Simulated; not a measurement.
Au: several calculations on one system

**1. Relaxation**

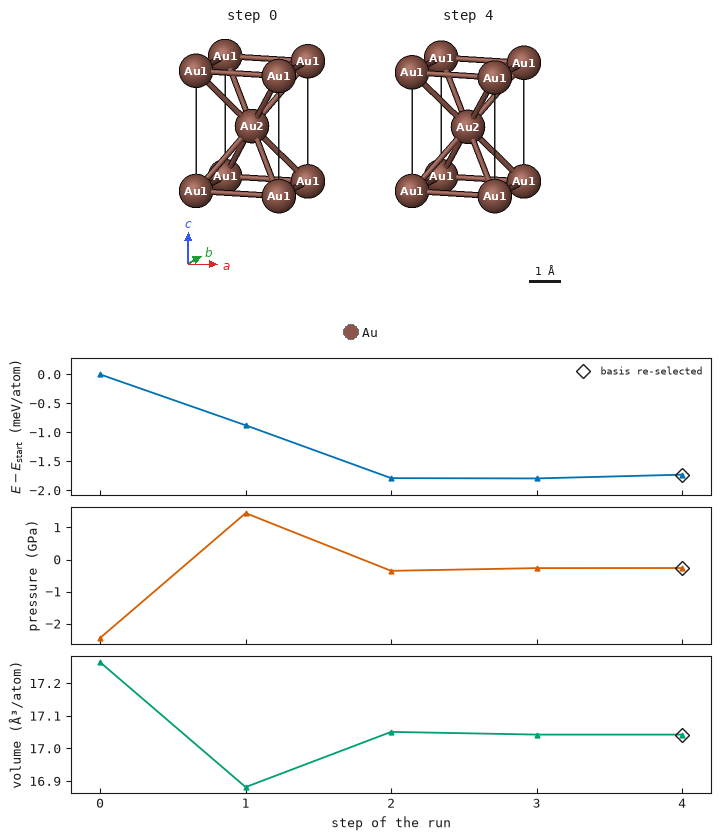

First and last geometry of a relaxation of a crystal of Au (set up in I4/mmm), with the history of the run. A ball-and-stick model of the cell of the calculation, seen slightly off an axis.

Case: biaxial strain in the a-b plane of +1.0 %; c and atoms relaxed.

All numbers below come from an electronic-structure code, DFT PBEsol, scalar-relativistic, plane waves, PAW.

The input:
```yaml
crystal:
  lattice:
    - [2.0622987345, 2.0622987345, 0.0]
    - [-2.0622987345, 2.0622987345, 0.0]
    - [0.0, 0.0, 4.0592573112]
  atoms:
    - { symbol: Au, position: [0.0, 0.0, 0.0] }
    - { symbol: Au, position: [0.5, 0.5, 0.5] }
basis:
  ecutwfc: 420
kpoints:
  mp_grid: { grid: [18, 18, 14] }
hamiltonian:
  xc: pbesol
scf:
  occupations: { method: gaussian, width: 0.1 }
output:
  forces: true
  stress: true
  eigenvalues: true
relax:
  adjacent_minimum: "off"
  f_tol: 0.008
  max_steps: 40
  cell: { stress_tol: 0.015, fix: [a, b, gamma] }
```

Run as
```bash
dft run input.yaml --threads 1 --pin off --max-ram 2560MiB --backend cpu --events-out ev --progress --plain --runs-dir out
```

Q: Read the history and describe the run.

A: It converged. After 3 accepted moves (4 points after the start) the energy has fallen by 1.7 meV per atom. All forces vanish by symmetry, so only the cell relaxes. The pressure goes from −2.44 to −0.27 GPa. At 1 point the geometry stayed and the basis and grid were re-selected for the new cell (energy shift of 0.1 meV per atom at most each time). The atoms keep their places relative to the cell (all moves are under 0.005 Å). The volume changes by −1.3 %, with a = b unchanged at 2.917 Å, c 4.059 → 4.007 Å (−1.3 %). Near-neighbour distances that change, for instance: Au1–Au2 2.894 → 2.875 Å. The space group stays I4/mmm (No. 139).

```csv
step,"E − E(0), meV/atom","pressure, GPa","volume, Å³/atom",note
0,0.00,-2.44,17.264,
1,-0.88,1.44,16.882,
2,-1.79,-0.35,17.051,
3,-1.79,-0.27,17.043,
4,-1.73,-0.27,17.043,"same geometry, new basis"
```

**2. Relaxation**

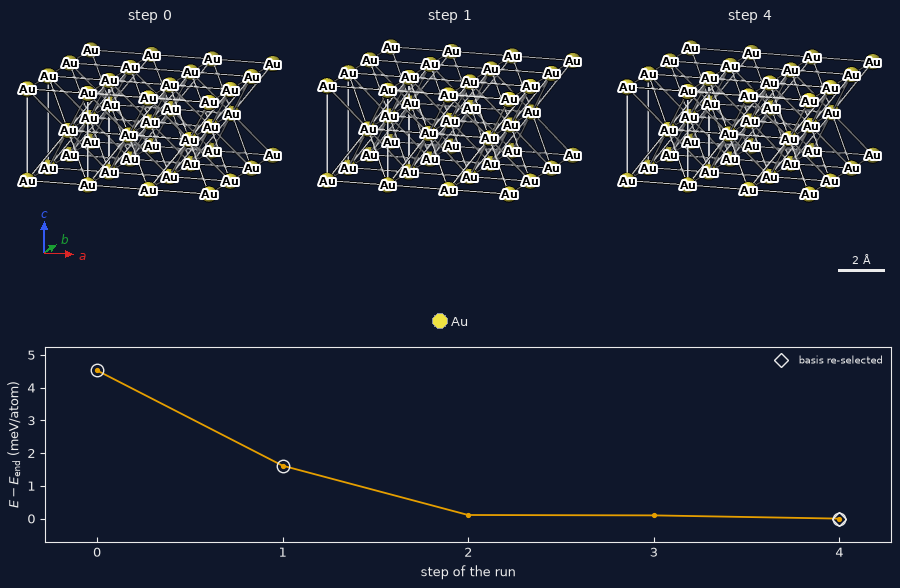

Frames of a relaxation of a crystal of Au (set up in I4/mmm), marked on the history of the run. The picture is a ball-and-stick view of the cell of the calculation, repeated 3 × 3 × 1 with one cell outlined, seen slightly off an axis.

Case: biaxial strain in the a-b plane of -2.0 %; c and atoms relaxed.

The calculation used DFT PBEsol, scalar-relativistic, plane waves, PAW.

The input:
```yaml
crystal:
  lattice:
    - [2.0010423365, 2.0010423365, 0.0]
    - [-2.0010423365, 2.0010423365, 0.0]
    - [0.0, 0.0, 4.1327649888]
  atoms:
    - { symbol: Au, position: [0.0, 0.0, 0.0] }
    - { symbol: Au, position: [0.5, 0.5, 0.5] }
basis:
  ecutwfc: 420
kpoints:
  mp_grid: { grid: [18, 18, 14] }
hamiltonian:
  xc: pbesol
scf:
  occupations: { method: gaussian, width: 0.1 }
output:
  forces: true
  stress: true
  eigenvalues: true
relax:
  adjacent_minimum: "off"
  f_tol: 0.008
  max_steps: 40
  cell: { stress_tol: 0.015, fix: [a, b, gamma] }
```

Command:
```bash
dft run input.yaml --threads 1 --pin off --max-ram 2560MiB --backend cpu --events-out ev --progress --plain --runs-dir out
```

Question: Describe the path.

Answer: The energy falls by 4.5 meV per atom in 3 accepted moves (4 points after the start). All forces vanish by symmetry, so only the cell relaxes. The pressure goes from 5.31 to 1.31 GPa. The SCF was repeated once at an unchanged geometry on a basis and grid sized afresh for the cell, which shifted the energy by 0.1 meV per atom at most. No atom moves by more than 0.005 Å relative to the cell. The volume changes by +2.1 %, with a = b unchanged at 2.830 Å, c 4.133 → 4.220 Å (+2.1 %). Among the contacts that change: Au1–Au2 2.876 → 2.908 Å. The space group stays I4/mmm (No. 139). The run took 71 s on 1 thread of Arm Neoverse V2 (shared host), peak memory 0.52 GiB. Energy changes below include the shifts from bases selected anew. From step 0 to 1: volume +3.4 %, energy −2.9 meV per atom. From step 1 to 4: volume −1.2 %, energy −1.6 meV per atom.

**3. Series**

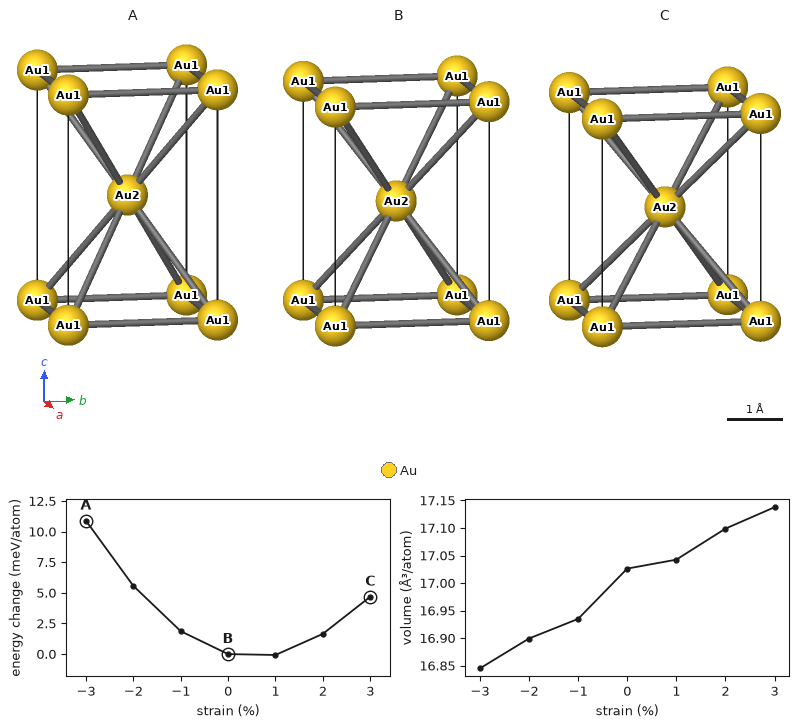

Members of a series of calculations on a crystal of Au (set up in Fm-3m), marked on the first curve. The picture is a ball-and-stick view of the cell of the calculation, seen slightly off an axis.

Computed with an electronic-structure code, DFT PBEsol, scalar-relativistic, plane waves, PAW. Set-up: plane-wave cutoff 420 eV; k-point mesh 18 × 18 × 14; occupations gaussian; smearing width 0.1 eV; no spin polarisation.

> Describe the series.

Biaxial strain in the a–b plane, c and atoms relaxed. A (strain −3.0 %): energy change 10.9 meV/atom, volume 16.85 Å³ per atom. B (strain 0.0 %): energy change 0.0 meV/atom, volume 17.03 Å³ per atom. C (strain 3.0 %): energy change 4.7 meV/atom, volume 17.14 Å³ per atom. The rest compares A with C. The drawn cell changes as follows: a = b 2.801 → 2.974 Å (+6.2 %), c 4.294 → 3.875 Å (−9.8 %); the volume changes by +1.7 %. Near-neighbour distances before and after: Au–Au 2.801 → 2.974 Å, Au–Au 2.921 → 2.859 Å.
